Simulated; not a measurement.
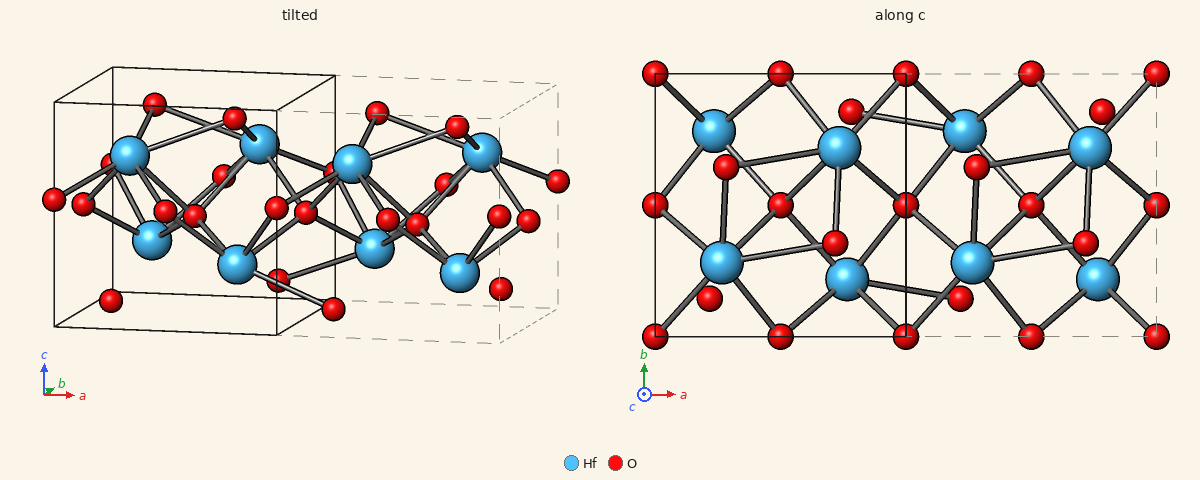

An orthographic ball-and-stick view of the structure, slightly off an axis and along the c axis. 2×1×1 cells are drawn; the solid outline is the conventional unit cell.

HfO$_{2}$, space group P2_12_12 (No. 18), a = 5.01 Å, b = 5.25 Å, c = 4.96 Å, α = 90.00°, β = 90.00°, γ = 90.00°.

Setup: unnamed code, DFT, r2SCAN, plane waves, PAW; a 500 eV plane-wave basis, a 4×4×4 k-point grid, no spin polarisation.

### Predict the gap.

An insulator at this level, with a gap of 4.73 eV, direct.

### What is the clamped-ion dielectric constant?

ε∞ averages 4.9.

Its origin is a structure listed in the Materials Project. Earlier steps of the study, as a rule a relaxation of our own, may have changed the cell and positions, so they can lie some per cent off the listed ones. A calculation with the program used it as input.

Timing: the run behind this (12 atoms in its input) took 79 s (wall time) on one NVIDIA H100 GPU, with 2 threads of AMD EPYC 7R13 (Zen 3). The host was shared, and the program was a development build.
